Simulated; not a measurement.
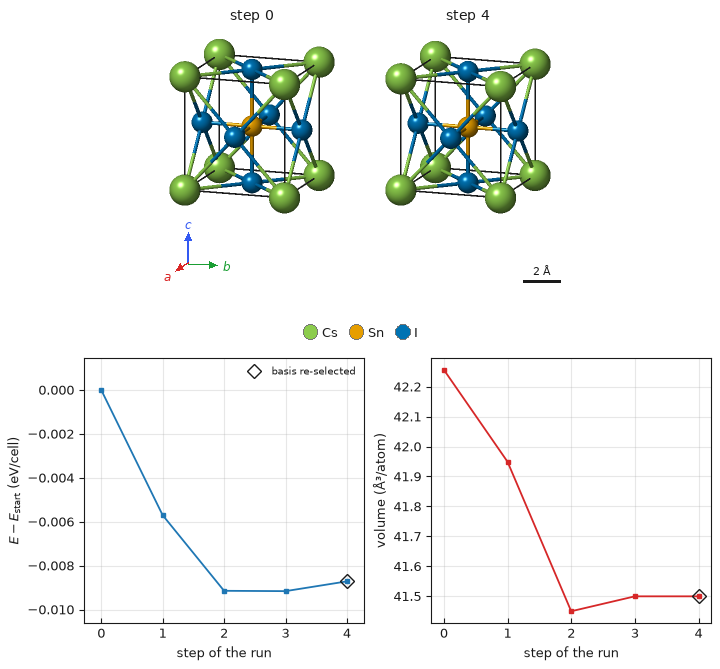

First and last geometry of a relaxation of crystalline CsSnI3 (set up in P4/mmm), with the history of the run. Style: ball-and-stick. Shown: the cell of the calculation, slightly off an axis.

Case: biaxial strain in the a-b plane of -6.0 %; c and atoms relaxed.

These are results of DFT PBEsol, scalar-relativistic, plane waves, PAW, not measurements. Set-up: plane-wave cutoff 420 eV; k-point mesh 6 × 6 × 6; occupations gaussian; smearing width 0.01 eV; no spin polarisation; cell relaxed at fixed a, b, gamma; force threshold 0.008 eV/Å; at most 40 steps.

Q: What do the curves and the structures tell?

A: It converged. No atom moves by more than 0.005 Å relative to the cell. The drawn cell changes as follows: a = b unchanged at 5.766 Å, c 6.355 → 6.241 Å (−1.8 %); the volume changes by −1.8 %. Near-neighbour distances that change, for instance: I–Sn 3.177 → 3.121 Å, Cs–I 4.290 → 4.248 Å. The space group stays P4/mmm (No. 123). The energy falls by 8.7 meV per cell of the calculation in 3 accepted moves (4 points after the start). All forces vanish by symmetry, so only the cell relaxes. Pressure: 2.38 GPa at the start and 2.76 GPa at the end. The SCF was repeated once at an unchanged geometry on a basis and grid sized afresh for the cell, which shifted the energy by 0.4 meV per cell of the calculation at most.

Timing: the PBEsol cell relaxation behind this (5 atoms in its input) took 1.7 min of wall time on one thread of Arm Neoverse V2, with a peak memory of 0.63 GiB. Launch command: `dft run input.yaml --threads 1 --pin off --max-ram 2560MiB --backend cpu --events-out ev --progress --plain --runs-dir out`. The host was shared with other jobs. The program was a development build.
